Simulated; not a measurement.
**MnHO₂: geometry relaxation (part 1 of 3)**

System: MnHO₂ (16 atoms in the cell).
Method: DFT PBE+U, scalar-relativistic, plane waves, PAW, Ueff = 3.9 eV on Mn d, spin-polarised.

The structure derives from an entry of the Crystallography Open Database. Figures and captions count atoms from 1; the log counts them from 0 in places.

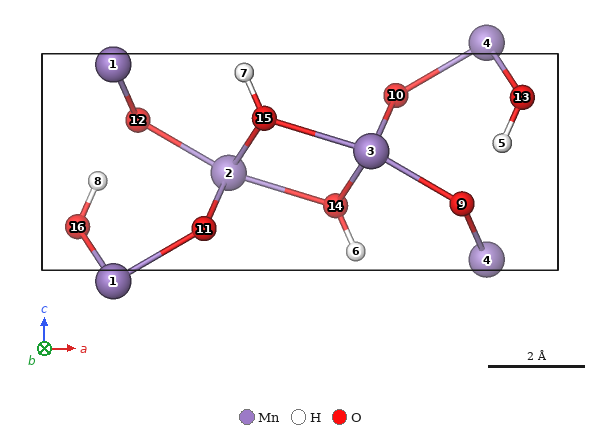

Fig. 1: The input geometry (ball-and-stick view of the cell of the calculation, along the b axis; atoms are numbered from 1 in the order of the input). An atom can appear more than once, as a periodic image.

The input
```yaml
crystal:
  lattice:
    - [10.8333895208, 0.0, 0.0]
    - [0.0, 2.9499346337, 0.0]
    - [0.0, 0.0, 4.5507445657]
  atoms:
    - { symbol: Mn, position: [0.1382096596, 0.25, 0.9499415008], spin: 3.75 }
    - { symbol: Mn, position: [0.3617903404, 0.75, 0.4499415008], spin: 3.75 }
    - { symbol: Mn, position: [0.6382096596, 0.25, 0.5500584992], spin: 3.75 }
    - { symbol: Mn, position: [0.8617903404, 0.75, 0.0500584992], spin: 3.75 }
    - { symbol: H, position: [0.8919217099, 0.25, 0.5871808492] }
    - { symbol: H, position: [0.6080782901, 0.75, 0.0871808492] }
    - { symbol: H, position: [0.3919217099, 0.25, 0.9128191508] }
    - { symbol: H, position: [0.1080782901, 0.75, 0.4128191508] }
    - { symbol: O, position: [0.8140501842, 0.25, 0.3069628729] }
    - { symbol: O, position: [0.6859498158, 0.75, 0.8069628729] }
    - { symbol: O, position: [0.3140501842, 0.25, 0.1930371271] }
    - { symbol: O, position: [0.1859498158, 0.75, 0.6930371271] }
    - { symbol: O, position: [0.9309458431, 0.25, 0.7983215854] }
    - { symbol: O, position: [0.5690541569, 0.75, 0.2983215854] }
    - { symbol: O, position: [0.4309458431, 0.25, 0.7016784146] }
    - { symbol: O, position: [0.0690541569, 0.75, 0.2016784146] }
basis:
  ecutwfc: 420
  ecutrho_ratio: 4
kpoints:
  mp_grid: { grid: [2, 6, 4] }
hamiltonian:
  xc: pbe
  hubbard:
    sites:
      - { species: Mn, l: d, u_eff: 3.9, starting_ns: start.occupation_matrices }
    ns_hold: { iters: 6 }
scf:
  occupations: { method: gaussian, width: 0.05 }
  lower_state_search: "off"
output:
  forces: true
  stress: true
  eigenvalues: true
  populations: true
magnetization:
  spin_polarized: true
relax:
  f_tol: 0.04
  max_steps: 40
  cell: { stress_tol: 0.4, fix: [volume] }
```

Run on 8 threads of Intel Xeon @ 2.50GHz (Skylake/Cascade Lake), 189 GiB of memory available, shared host.

Command:
```bash
dft run input.yaml --threads 8 --pin off --max-ram 22528MiB --backend cpu --events-out ev --progress --plain --runs-dir out
```

The program's output
```
Mn: projections on atomic orbitals take those of the free atom [Ne] 3s2 3p6 3d5 4s2, of charge +0.00 (hamiltonian.pseudopotentials.projection_atoms); the dataset's partial waves leave at most 9.0e-7 of an orbital's norm unspanned inside its sphere
H: projections on atomic orbitals take those of the free atom 1s1, of charge +0.00 (hamiltonian.pseudopotentials.projection_atoms); the dataset's partial waves leave at most 1.2e-11 of an orbital's norm unspanned inside its sphere
O: projections on atomic orbitals take those of the free atom [He] 2s2 2p4, of charge +0.00 (hamiltonian.pseudopotentials.projection_atoms); the dataset's partial waves leave at most 1.9e-8 of an orbital's norm unspanned inside its sphere
hamiltonian.hubbard.sites[].starting_ns: atoms 0, 1, 2, 3 take their starting occupation matrices from start.occupation_matrices, whose run converged (SHA-256 )
Engine: dft, x86_64-unknown-linux-gnu
Pseudopotentials: kind: paw
Pseudopotential: Mn, paw, valence charge 15, recommended cutoff 420 eV (normal), Mn.paw
Pseudopotential: H, paw, valence charge 1, recommended cutoff 420 eV (normal), H.paw
Pseudopotential: O, paw, valence charge 6, recommended cutoff 420 eV (normal), O.paw
Functional definition: PBE
  parameter kappa = 0.804
  parameter beta = 0.06672455060314922
  exchange = pbe_x(kappa = kappa, mu = beta*pi^2/3)
  correlation = pbe_c(beta = beta)
Crystal: 16 atoms, lattice volume = 145.432 Å³
Basis set: ecut = 420 eV, 2827 PW (Γ), exchange–correlation on 150×40×64 points (8 copies of the dense FFT grid, shifted against one another)
Bands: 80, of which v1, the nominal top of the filled ones, is band 56 counted from 1 (55 counted from 0)
Symmetry: 8 space group operations
Space group: Pnma (ITA 62), of the structure as read, at distance tolerance 5.3e-5 Å
Magnetic group: BNS 62.441 (UNI 539), of the structure as read, at distance tolerance 5.3e-5 Å
k-points: 24 of 48
Non-local potential: Mn, projectors of the file, l = 0: 3, l = 1: 2, l = 2: 3, l = 3: 1
Non-local potential: H, projectors of the file, l = 0: 2, l = 1: 1
Non-local potential: O, projectors of the file, l = 0: 2, l = 1: 2, l = 2: 1
PAW form: soft (Blöchl's): semilocal exchange-correlation on the pseudo side does not see the compensation charge
PAW one-centre angular grid: Mn, 590 points (default); XC on 64 Gauss nodes
PAW one-centre angular grid: H, 110 points (default); XC on 64 Gauss nodes
PAW one-centre angular grid: O, 110 points (default); XC on 64 Gauss nodes
Initial density: superposition of atomic densities (chi_scale 0.1, normalization cell, long waves kept (reshape's long-wave potential 0.09 eV rms))
Starting moments: Σ|m| = 15 μB on 4 of 16 sites
Initial wavefunctions: pseudopotential atomic-orbital guess
Functional: x = pbe(κ = 0.804, μ = 0.2195149727645171), c = pbe(β = 0.06672455060314922)
SCF iter   1: F=—  HF=-20203.445002 eV  |F-HF|=—  |Δ(HF+E_count)|=         —  Δρ=1.31e-1 (↑1.31e-1 ↓1.00e-1)  dr2=7.61e1  dr2_m=1.19e0  M=15.910 μB ∫|m|=16.014 μB  β_m=1.00  ethr=3.10e-3  ⟨swp⟩=5.9  Hψ=13433  notcnv=0  defer=38
preconditioner: auto → Kerker (q_TF=auto, 2.612 Å⁻¹)  [metal: Δε(μ)=0.006 eV  Ē_g=12.785 eV  σ=0.050 eV  W_gap=0.07  n_scr=44 (ndim 8)  ℏωp=27.5 eV  f_vac=0.000  D(μ)=1.63/eV (n_scr^D=6)]
spin=Collinear: Kerker preconditioning applied to the charge; magnetization (m = ρ↑ − ρ↓) channel mixes plain (no charge-response kernel on spin).
SCF iter   2: F=—  HF=-20194.892243 eV  |F-HF|=—  |Δ(HF+E_count)|=    8.55e0  Δρ=4.90e-2 (↑4.90e-2 ↓4.11e-2)  dr2=6.13e0  dr2_m=1.40e0  M=16.000 μB ∫|m|=16.682 μB  β_m=1.00  ethr=3.10e-3  ⟨swp⟩=3.4  Hψ=8339  notcnv=0  defer=562
preconditioner: auto → Resta (q_TF=auto, 2.612 Å⁻¹)  ε∞=5.2  [insulator: Δε(μ)=0.544 eV  Ē_g=13.501 eV  σ=0.050 eV  W_gap=1.00  n_scr=44 (ndim 8)  ℏωp=27.5 eV  f_vac=0.000  D(μ)=0.00/eV (n_scr^D=0)  ε∞_Penn≈5.2]
spin=Collinear: Resta preconditioning applied to the charge; magnetization (m = ρ↑ − ρ↓) channel mixes plain (no charge-response kernel on spin).
SCF iter   3: F=—  HF=-20194.053038 eV  |F-HF|=—  |Δ(HF+E_count)|=   8.39e-1  Δρ=2.27e-2 (↑2.27e-2 ↓1.92e-2)  dr2=2.86e0  dr2_m=3.89e-2  M=16.000 μB ∫|m|=16.893 μB  β_m=1.00  ethr=3.10e-3  ⟨swp⟩=2.2  Hψ=4994  notcnv=0  defer=575
SCF iter   4: F=—  HF=-20194.044212 eV  |F-HF|=—  |Δ(HF+E_count)|=   8.83e-3  Δρ=1.13e-2 (↑1.13e-2 ↓8.50e-3)  dr2=4.44e-1  dr2_m=6.41e-3  M=16.000 μB ∫|m|=16.971 μB  β_m=0.30  ethr=2.55e-3  ⟨swp⟩=2.2  Hψ=5956  notcnv=0  defer=575
Mixer restart at iter 4: flushing history
spin-set hold released at iteration 4 (site moments contracting): the magnetisation degrees of freedom join the quasi-Newton model from the next iteration; the mixer history was flushed
SCF iter   5: F=—  HF=-20194.285347 eV  |F-HF|=—  |Δ(HF+E_count)|=   2.41e-1  Δρ=8.21e-3 (↑8.21e-3 ↓6.15e-3)  dr2=2.42e-1  dr2_m=4.80e-3  M=16.000 μB ∫|m|=16.971 μB  β_m=0.64  ethr=3.97e-4  ⟨swp⟩=2.1  Hψ=4508  notcnv=0  defer=567
SCF iter   6: F=—  HF=-20194.600535 eV  |F-HF|=—  |Δ(HF+E_count)|=   3.15e-1  Δρ=8.15e-3 (↑8.15e-3 ↓4.69e-3)  dr2=2.12e-1  dr2_m=5.79e-3  M=16.000 μB ∫|m|=17.031 μB  β_m=0.54  ethr=2.16e-4  ⟨swp⟩=2.8  Hψ=6556  notcnv=0  defer=567
SCF iter   7: F=—  HF=-20194.571863 eV  |F-HF|=—  |Δ(HF+E_count)|=   2.87e-2  Δρ=1.28e-3 (↑1.10e-3 ↓1.28e-3)  dr2=1.12e-2  dr2_m=1.99e-4  M=16.000 μB ∫|m|=17.013 μB  β_m=0.54  ethr=1.89e-4  ⟨swp⟩=2.2  Hψ=4988  notcnv=0  defer=567
Mixer restart at iter 7: flushing history
SCF iter   8: F=—  HF=-20194.580086 eV  |F-HF|=—  |Δ(HF+E_count)|=         —  Δρ=9.20e-4 (↑9.20e-4 ↓5.14e-4)  dr2=2.50e-3  dr2_m=3.11e-4  M=16.000 μB ∫|m|=17.044 μB  β_m=0.54  ethr=1.00e-5  ⟨swp⟩=2.4  Hψ=5399  notcnv=0  defer=571
SCF iter   9: F=—  HF=-20194.581845 eV  |F-HF|=—  |Δ(HF+E_count)|=   1.76e-3  Δρ=5.08e-4 (↑5.08e-4 ↓4.90e-4)  dr2=1.15e-3  dr2_m=1.80e-4  M=16.000 μB ∫|m|=17.056 μB  β_m=0.77  ethr=2.24e-6  ⟨swp⟩=1.8  Hψ=3709  notcnv=0  defer=571
SCF iter  10: F=—  HF=-20194.583489 eV  |F-HF|=—  |Δ(HF+E_count)|=   1.64e-3  Δρ=7.30e-4 (↑7.30e-4 ↓2.51e-4)  dr2=1.19e-3  dr2_m=1.01e-4  M=16.000 μB ∫|m|=17.079 μB  β_m=0.65  ethr=1.03e-6  ⟨swp⟩=2.0  Hψ=5087  notcnv=0  defer=571
SCF iter  11: F=—  HF=-20194.583470 eV  |F-HF|=—  |Δ(HF+E_count)|=   1.88e-5  Δρ=1.28e-4 (↑9.23e-5 ↓1.28e-4)  dr2=4.03e-5  dr2_m=2.53e-6  M=16.000 μB ∫|m|=17.089 μB  β_m=0.72  ethr=1.03e-6  ⟨swp⟩=2.2  Hψ=4981  notcnv=0  defer=571
SCF iter  12: F=—  HF=-20194.583493 eV  |F-HF|=—  |Δ(HF+E_count)|=   2.28e-5  Δρ=4.94e-5 (↑2.41e-5 ↓4.94e-5)  dr2=5.58e-6  dr2_m=3.82e-7  M=16.000 μB ∫|m|=17.089 μB  β_m=0.79  ethr=3.60e-8  ⟨swp⟩=2.4  Hψ=5387  notcnv=0  defer=571
SCF iter  13: F=—  HF=-20194.583494 eV  |F-HF|=—  |Δ(HF+E_count)|=   9.57e-7  Δρ=1.73e-5 (↑1.73e-5 ↓1.60e-5)  dr2=1.36e-6  dr2_m=3.23e-8  M=16.000 μB ∫|m|=17.090 μB  β_m=0.75  ethr=4.98e-9  ⟨swp⟩=2.0  Hψ=5186  notcnv=0  defer=571
SCF iter  14: F=—  HF=-20194.583493 eV  |F-HF|=—  |Δ(HF+E_count)|=   1.02e-7  Δρ=6.93e-6 (↑6.93e-6 ↓4.73e-6)  dr2=1.84e-7  dr2_m=3.95e-9  M=16.000 μB ∫|m|=17.090 μB  β_m=0.68  ethr=1.22e-9  ⟨swp⟩=2.0  Hψ=5146  notcnv=0  defer=571
SCF iter  15: F=-20194.583493 eV  HF=-20194.583493 eV  |F-HF|=7.92e-9  |Δ(HF+E_count)|=   7.06e-9  Δρ=2.61e-6 (↑2.61e-6 ↓1.65e-6)  dr2=1.91e-8  dr2_m=8.90e-10  M=16.000 μB ∫|m|=17.090 μB  ethr=8.93e-11  ⟨swp⟩=11.7  Hψ=16813  notcnv=0
SCF 1 converged in 15 iterations: F = -20194.583493 eV  dr2 = 1.91e-8
  greatest PAW one-centre occupation: 1.001 electrons in one spin orbital (limit 2), on the Mn atom at site 2 (counted from 0), in its partial waves of l = 1
relax step   1: F+E_penalty+E_count = -20194.58349342 eV  Δ(F+E_penalty+E_count) = +0.000e0 eV  max|allowed force component| = 3.744e-1 eV/Å  Δτ_max = 0.0000 Å  P = -0.647 GPa  Ω = 145.432 Å³  fix = [volume]  reactions: volume -0.647 GPa  (15 SCF iters, dr2 threshold 1.00e-7 eV, accepted)
Basis set: ecut = 420 eV, 2815 PW (Γ), exchange–correlation on 150×40×64 points (8 copies of the dense FFT grid, shifted against one another)
Initial density: handed on by an earlier stage of this run
Starting moments: Σ|m| = 15 μB on 4 of 16 sites; this step starts from the density that it was given
Initial wavefunctions: those handed on with the density
iter 1 solved again at ethr=5.89e-5 eV; its pass at ethr=3.10e-3 eV (dr2=6.60e-2 eV) is discarded
SCF iter   1: F=—  HF=-20194.599174 eV  |F-HF|=—  |Δ(HF+E_count)|=         —  Δρ=9.31e-3 (↑9.31e-3 ↓4.32e-3)  dr2=6.56e-2  dr2_m=3.20e-2  M=16.000 μB ∫|m|=17.066 μB  β_m=0.30  ethr=5.89e-5  ⟨swp⟩=2.4  Hψ=14621  notcnv=0
preconditioner: auto → Resta (q_TF=auto, 2.612 Å⁻¹)  ε∞=5.1  [insulator: Δε(μ)=0.552 eV  Ē_g=13.666 eV  σ=0.050 eV  W_gap=1.00  n_scr=44 (ndim 8)  ℏωp=27.5 eV  f_vac=0.070  D(μ)=0.00/eV (n_scr^D=0)  ε∞_Penn≈5.1]
spin=Collinear: Resta preconditioning applied to the charge; magnetization (m = ρ↑ − ρ↓) channel mixes plain (no charge-response kernel on spin).
SCF iter   2: F=—  HF=-20194.605292 eV  |F-HF|=—  |Δ(HF+E_count)|=   6.12e-3  Δρ=6.33e-3 (↑6.33e-3 ↓3.12e-3)  dr2=2.62e-2  dr2_m=1.62e-2  M=16.000 μB ∫|m|=17.067 μB  β_m=0.57  ethr=5.86e-5  ⟨swp⟩=1.8  Hψ=4647  notcnv=0
SCF iter   3: F=—  HF=-20194.617883 eV  |F-HF|=—  |Δ(HF+E_count)|=   1.26e-2  Δρ=1.76e-3 (↑1.76e-3 ↓1.25e-3)  dr2=8.24e-3  dr2_m=7.36e-4  M=16.000 μB ∫|m|=17.058 μB  β_m=0.51  ethr=2.34e-5  ⟨swp⟩=2.5  Hψ=7673  notcnv=0
SCF iter   4: F=—  HF=-20194.617241 eV  |F-HF|=—  |Δ(HF+E_count)|=   6.42e-4  Δρ=5.07e-4 (↑3.58e-4 ↓5.07e-4)  dr2=3.57e-4  dr2_m=4.34e-5  M=16.000 μB ∫|m|=17.062 μB  β_m=0.67  ethr=7.36e-6  ⟨swp⟩=2.6  Hψ=5787  notcnv=0
SCF iter   5: F=—  HF=-20194.617363 eV  |F-HF|=—  |Δ(HF+E_count)|=   1.22e-4  Δρ=2.16e-4 (↑2.16e-4 ↓1.20e-4)  dr2=1.08e-4  dr2_m=5.77e-6  M=16.000 μB ∫|m|=17.060 μB  β_m=0.60  ethr=3.19e-7  ⟨swp⟩=2.3  Hψ=6415  notcnv=0
SCF iter   6: F=—  HF=-20194.617350 eV  |F-HF|=—  |Δ(HF+E_count)|=   1.30e-5  Δρ=4.65e-5 (↑3.89e-5 ↓4.65e-5)  dr2=8.02e-6  dr2_m=6.24e-7  M=16.000 μB ∫|m|=17.060 μB  β_m=0.70  ethr=9.64e-8  ⟨swp⟩=2.1  Hψ=5338  notcnv=0
SCF iter   7: F=—  HF=-20194.617354 eV  |F-HF|=—  |Δ(HF+E_count)|=   3.77e-6  Δρ=1.89e-5 (↑1.89e-5 ↓1.61e-5)  dr2=1.20e-6  dr2_m=9.76e-8  M=16.000 μB ∫|m|=17.060 μB  β_m=0.70  ethr=1.43e-9  ⟨swp⟩=6.2  Hψ=14415  notcnv=0
Mixer restart at iter 7: flushing history
SCF iter   8: F=—  HF=-20194.617370 eV  |F-HF|=—  |Δ(HF+E_count)|=         —  Δρ=2.08e-5 (↑2.08e-5 ↓1.40e-5)  dr2=1.11e-6  dr2_m=1.20e-7  M=16.000 μB ∫|m|=17.060 μB  β_m=0.70  ethr=1.07e-9  ⟨swp⟩=1.0  Hψ=3840  notcnv=0
SCF iter   9: F=—  HF=-20194.617491 eV  |F-HF|=—  |Δ(HF+E_count)|=   1.21e-4  Δρ=1.19e-4 (↑1.19e-4 ↓4.07e-5)  dr2=7.83e-6  dr2_m=8.25e-6  M=16.000 μB ∫|m|=17.055 μB  β_m=0.85  ethr=9.88e-10  ⟨swp⟩=4.7  Hψ=12515  notcnv=0
SCF iter  10: F=—  HF=-20194.617531 eV  |F-HF|=—  |Δ(HF+E_count)|=   3.99e-5  Δρ=9.19e-5 (↑3.67e-5 ↓9.19e-5)  dr2=1.13e-5  dr2_m=2.97e-6  M=16.000 μB ∫|m|=17.050 μB  β_m=0.90  ethr=9.88e-10  ⟨swp⟩=3.0  Hψ=7258  notcnv=0
SCF iter  11: F=—  HF=-20194.617539 eV  |F-HF|=—  |Δ(HF+E_count)|=   7.79e-6  Δρ=1.12e-4 (↑1.12e-4 ↓2.84e-5)  dr2=2.21e-5  dr2_m=2.93e-6  M=16.000 μB ∫|m|=17.047 μB  β_m=0.84  ethr=9.88e-10  ⟨swp⟩=3.0  Hψ=7242  notcnv=0
SCF iter  12: F=-20194.617536 eV  HF=-20194.617537 eV  |F-HF|=1.24e-7  |Δ(HF+E_count)|=   2.52e-6  Δρ=1.12e-5 (↑4.18e-6 ↓1.12e-5)  dr2=1.65e-7  dr2_m=4.87e-8  M=16.000 μB ∫|m|=17.045 μB  ethr=9.88e-10  ⟨swp⟩=3.3  Hψ=15581  notcnv=0
SCF 2 converged in 12 iterations: F = -20194.617536 eV  dr2 = 1.65e-7
[... from here on the iterations of each SCF are left out, up to the last one ...]
```

Run time: the PBE+U fixed-volume relaxation behind this (16 atoms in its input) took 70 s (wall time) on 8 threads of Intel Xeon at 2.5 GHz (Skylake/Cascade Lake). The machine was shared, so the time is rough. The program was a development build.
